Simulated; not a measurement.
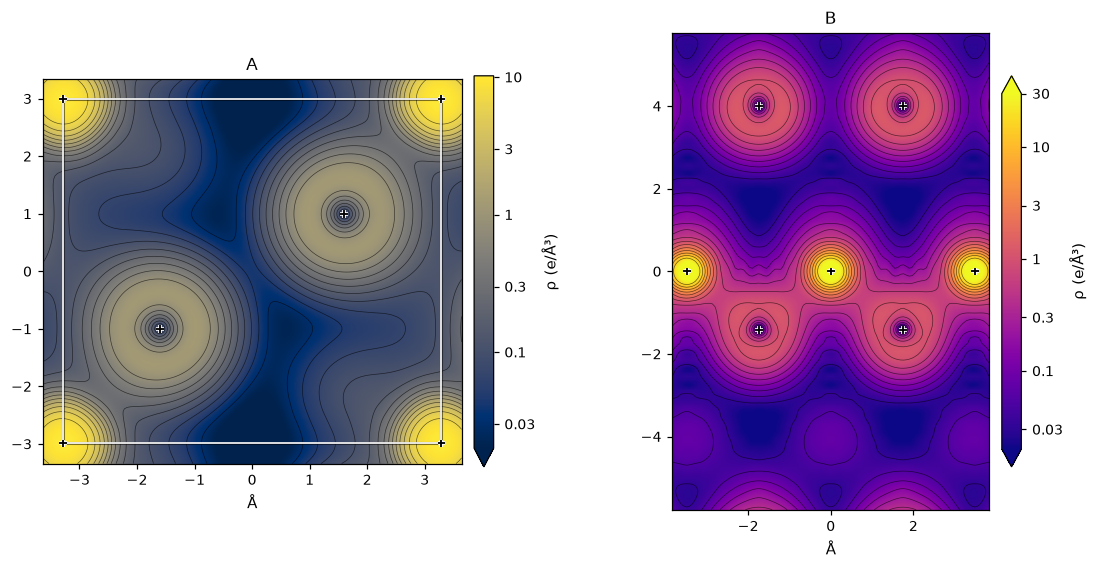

The valence electron density of 2 systems, each on a plane through atoms (crosses mark nuclei in the plane).

The calculation used an electronic-structure code, DFT PBE+D3(BJ), scalar-relativistic, plane waves, PAW.

System 1: GeS2, the (010) plane of the conventional cell. Space group P4₂/nmc; a structure from a database of computed crystals, not necessarily the ambient phase.

```xyz
6
Lattice="3.4858 0.0000 0.0000 0.0000 3.4858 0.0000 0.0000 0.0000 10.8433" Properties=species:S:1:pos:R:3 pbc="T T T"
Ge    0.0000    0.0000    5.4216
Ge    1.7429    1.7429    0.0000
S     0.0000    1.7429    9.4191
S     0.0000    1.7429    3.9975
S     1.7429    0.0000    6.8458
S     1.7429    0.0000    1.4242
```

System 2: TiBr2, the (110) plane of the conventional cell. Space group P-3m1; spin-polarised.

```
Ti Br
1.0
     3.45345    0.00000    0.00000
    -1.72673    2.99078    0.00000
     0.00000    0.00000    6.57885
Ti Br
1 2
Cartesian
  0.0000 0.0000 0.0000
  0.0000 1.9939 1.6875
  1.7267 0.9969 4.8913
```

### Match each panel to its system.

Panel A is system 2, TiBr2: the plane holds Ti and Br. Ti–Br (2.61 Å): ρ is about 0.34 e/Å³ halfway, with its minimum of 0.29 e/Å³ about 1.1 Å from Ti. Panel B is system 1, GeS2: the plane holds Ge and S. Ge–S (2.25 Å): ρ at the midpoint is about 0.7 e/Å³.

Run times: of two timed runs behind this (PBE+D3(BJ) cell relaxation; inputs of 3 to 6 atoms), the shorter needed 17 s of wall time and the longer 28 s, on 1 to 4 threads of Arm Neoverse V2. Launch command of the longer: `dft run input.yaml --threads 1 --pin off --max-ram 2560MiB --backend cpu --events-out ev --progress --plain --runs-dir out`. The hosts were shared, so the times are rough. The program was a development build.
